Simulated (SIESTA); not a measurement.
# CrBr$_{2}$: 7 runs along one coordinate

System: CrBr$_{2}$ (C2/m, 3 atoms in the cell).
Method: Kohn-Sham DFT of a periodic cell, PBEsol, PseudoDojo 0.4 standard, converted to PSML, spin-polarised (SIESTA 5.4.2).

The 7 runs differ only in the geometry, by an even scaling of the cell at fixed fractional positions. The structure derives from a Materials Project entry.

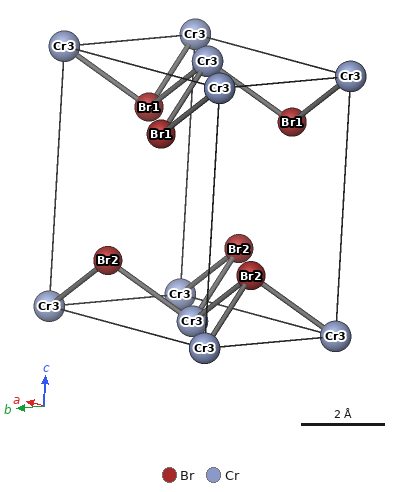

Figure 1. The structure of run 4 (ball-and-stick view of the cell 2 times as large as that of the calculation, set on its symmetry axes, seen at an oblique angle; atoms are numbered from 1 in the order of the input).

## Input of run 4
```
SystemName                      CrBr2
SystemLabel                     CrBr2
NumberOfSpecies                 2
NumberOfAtoms                   3
%block ChemicalSpeciesLabel
  1  35 Br
  2  24 Cr
%endblock ChemicalSpeciesLabel

LatticeConstant                 1.0 Ang
%block LatticeVectors
     3.7446690000    -1.8310550000     0.0000000000
     3.7446690000     1.8310550000     0.0000000000
    -0.7268470000     0.0000000000     6.4659460000
%endblock LatticeVectors
AtomicCoordinatesFormat         Fractional
%block AtomicCoordinatesAndAtomicSpecies
     0.3542260000     0.3542260000     0.7667720000  1  Br
     0.6457740000     0.6457740000     0.2332280000  1  Br
     0.0000000000     0.0000000000     0.0000000000  2  Cr
%endblock AtomicCoordinatesAndAtomicSpecies

%block kgrid.MonkhorstPack
    8   0   0  0.0
    0   8   0  0.0
    0   0   4  0.0
%endblock kgrid.MonkhorstPack
XC.Functional                   GGA
XC.Authors                      PBEsol
PAO.BasisSize                   DZP
PAO.EnergyShift                 0.003 Ry
Mesh.Cutoff                     800 Ry
Spin                            polarized
%block DM.InitSpin
    1   0.000
    2   0.000
    3   3.000
%endblock DM.InitSpin
OccupationFunction              FD
ElectronicTemperature           0.05 eV
MaxSCFIterations                200
SCF.MustConverge                false
SCF.Mixer.Method                Pulay
SCF.Mixer.Weight                0.1
SCF.Mixer.History               10
SCF.DM.Tolerance                5.0e-05
SCF.H.Tolerance                 1.0e-03 eV
WriteForces                     true
Charge.Mulliken                 end
Charge.Hirshfeld                end
Charge.Voronoi                  end
SaveRho                         true
SaveElectrostaticPotential      true
%block PAO.Basis
  Cr 5
  n=3 0 2
    2.890 0.000
  n=4 0 2
    8.651 0.000
  n=3 1 2
    3.273 0.000
  n=4 1 1
    8.651
  n=3 2 2
    6.355 0.000
%endblock PAO.Basis
```

Command:
```bash
siesta CrBr2.fdf > CrBr2.out 2>&1
```

Lattice vectors (Å) and fractional positions of run 4:
```
   3.744669   -1.831055    0.000000
   3.744669    1.831055    0.000000
  -0.726847    0.000000    6.465946
Br  0.354226  0.354226  0.766772
Br  0.645774  0.645774  0.233228
Cr  0.000000  0.000000  0.000000
```

Run 5 has the same physical settings and fractional positions; its lattice vectors (Å) are:
```
   3.769469   -1.843182    0.000000
   3.769469    1.843182    0.000000
  -0.731661    0.000000    6.508768
```

## Results, with one run withheld

```tsv
run	volume per atom (Å³)	free energy per atom, from the lowest run given (meV)	pressure (GPa)	gap on the mesh (eV)
1	27.783	0.00	0.21	0.36
2	28.374	0.89	−0.67	0.36
3	28.966	4.82	−1.45	0.36
4	29.557	11.48	−2.14	0.36
5	30.148	?	?	?
6	30.739	31.71	−3.29	0.36
7	31.330	44.79	−3.78	0.36
```

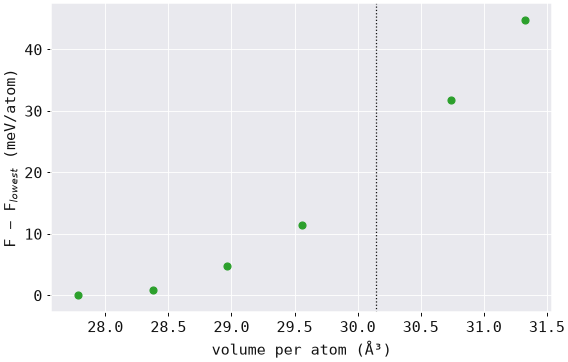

Figure 2. Free energy per atom of the runs given; the dotted line marks run 5.

Fit the runs given and predict run 5.

A cubic polynomial in V^(−2/3) (the Birch–Murnaghan form), fitted to the 6 runs given, misses them by at most 0.01 meV per atom. With x = V^(−2/3) − 0.10494 Å⁻², it reads F = 9.664 − 5205.7 x + 6.8723e+05 x² + 2.0585e+06 x³ (meV per atom). At run 5 it gives 20.53 meV per atom, and the run itself gives 20.52. The slope of the fit gives a pressure −dF/dV of −2.75 GPa there, and the run prints −2.75 GPa. The fit has its minimum at 27.917 Å³ per atom, where V d²F/dV² gives 42.8 GPa. Cell shape and fractional positions are held, so this is the stiffness under even scaling; the relaxed bulk modulus wasn't computed and can be far lower in a crystal of layers, chains or molecules like this one.

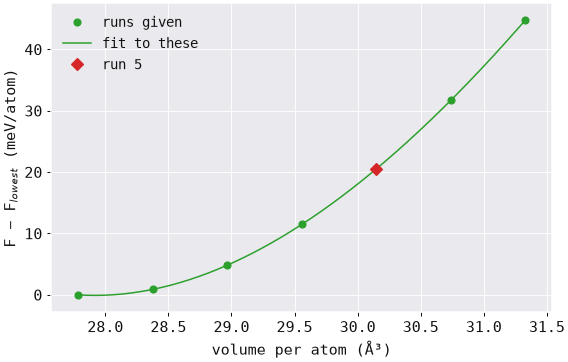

Figure 3. The fit and the withheld run.

## Some lines of the output (run 5)
```
[...]
outcell: Cell volume (Ang**3)        :     90.4434
stepf: Fermi-Dirac step function
siesta: Etot    =     -3267.391615
siesta: FreeEng =     -3267.402317
        iscf     Eharris(eV)        E_KS(eV)     FreeEng(eV)     dDmax    Ef(eV) dHmax(eV)
siesta: E_KS(eV) =            -3275.4008
siesta: E_KS - E_eggbox =     -3275.4008
siesta: Etot    =     -3275.400830
siesta: FreeEng =     -3275.401853
siesta:         Fermi =      -4.503465
siesta: Cell volume =         90.443439 Ang**3
    Orbital volume contribution        =           2.539522 eV
```

Notes: Points of doubt noted for this run: mulliken charges of long orbitals. With a small basis of atomic orbitals these values can differ much from converged plane-wave results.

Cost: 7 timed runs behind this (PBEsol single point; inputs of 3 atoms) took 73 to 95 s of wall time each (median 82 s), on one thread of Arm Neoverse V2. Launch command of the longest: `siesta < CrBr2.fdf > CrBr2.out 2>&1`. The hosts were shared with other jobs, which can slow a run.
